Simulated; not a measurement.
A structure file:

```cif
data_structure
_symmetry_space_group_name_H-M 'P 1'
_symmetry_Int_Tables_number 1
_cell_length_a 4.4620
_cell_length_b 4.4620
_cell_length_c 6.0553
_cell_angle_alpha 90.000
_cell_angle_beta 90.000
_cell_angle_gamma 120.000
_cell_volume 104.41
loop_
_atom_site_label
_atom_site_type_symbol
_atom_site_fract_x
_atom_site_fract_y
_atom_site_fract_z
_atom_site_occupancy
Ba1 Ba 0.66667 0.33333 0.75000 1
Ba2 Ba 0.33333 0.66667 0.25000 1
H1 H 0.33333 0.66667 0.75000 1
H2 H 0.66667 0.33333 0.25000 1
H3 H 0.00000 0.00000 0.50000 1
H4 H 0.00000 0.00000 0.00000 1
```

**What does this file describe?**

The formula is BaH2. The lattice is primitive hexagonal and the space group P6_3/mmc (No. 194). In terms of structure types, this is Ni₂In type. With Z = 2, the cell contains 2 Ba, 4 H. About every Ba there are eleven H at 2.58 to 3.03 Å. H takes two kinds of site: 2d with five Ba in a distorted trigonal bipyramidal arrangement at 2.58 to 3.03 Å; 2a with six Ba in a distorted octahedral arrangement at 2.99 Å. The bonds build a three-dimensional framework.

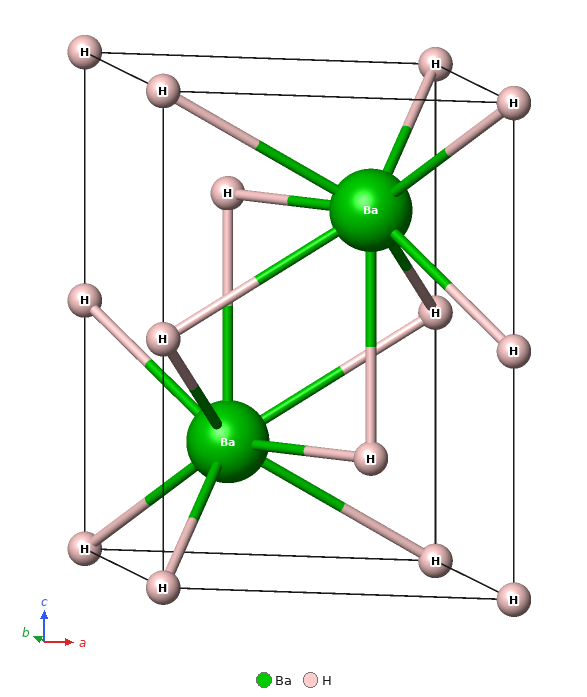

View slightly off an axis, drawn as a ball-and-stick model. The edges of the conventional unit cell are marked. Colours: barium green, hydrogen pink.

It derives from a structure listed in the Materials Project. Earlier steps of the study may have refined or changed the cell and positions. The program was used for an electronic-structure calculation on it.

A run of the PBE single point behind this (6 atoms in its input) needed 1.9 s on 2 threads of Intel Xeon Platinum 8259CL (Skylake/Cascade Lake), with a peak memory of 0.49 GiB. Launch command: `dft run input.yaml --threads 2 --pin off --max-ram 5120MiB --backend cpu --events-out ev --progress --plain --runs-dir out`. The host was shared, and the program was a development build.
